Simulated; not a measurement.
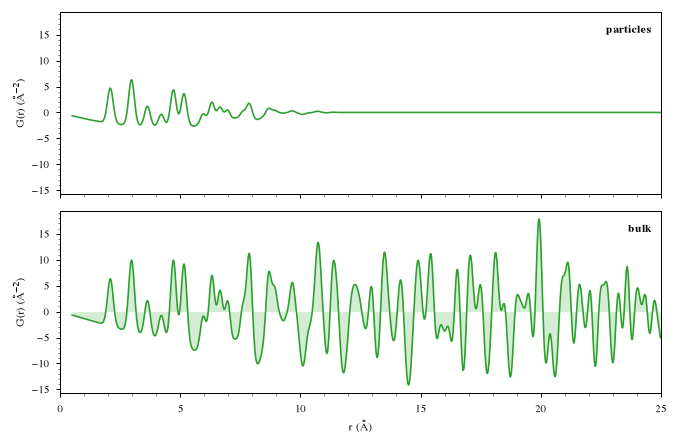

Simulated X-ray pair distribution function, G(r) = R(r)/r − 4πρ₀r, summed over the atomic distances of the structure with each pair weighted by the product of the atomic numbers (X-ray weights at Q = 0); every distance is a Gaussian of σ = 0.12 Å, for spherical particles of MgO with the bulk structure: the bulk G(r) is multiplied by the envelope of a sphere of diameter D, 1 − 3r/2D + r³/2D³, with no surface relaxation. The number density is 0.107 atoms per Å³. Structure used: the input geometry of an electronic-structure calculation (not necessarily at equilibrium).

### Estimate the particle diameter.

About 12 Å (1.2 nm): the signal is half of the bulk amplitude at r ≈ 4.2 Å and vanishes at r = D, fading from view somewhat earlier.

### Roughly how many atoms does one particle hold?

About 97 (number density 0.107 Å⁻³ times πD³/6).

The calculation behind this (2 atoms in its input) took 0.25 s (wall time) on 2 threads of AMD EPYC 9R45 (Zen 5), with a peak memory of 0.32 GiB. The host was shared, so the time is rough. The program was a development build.
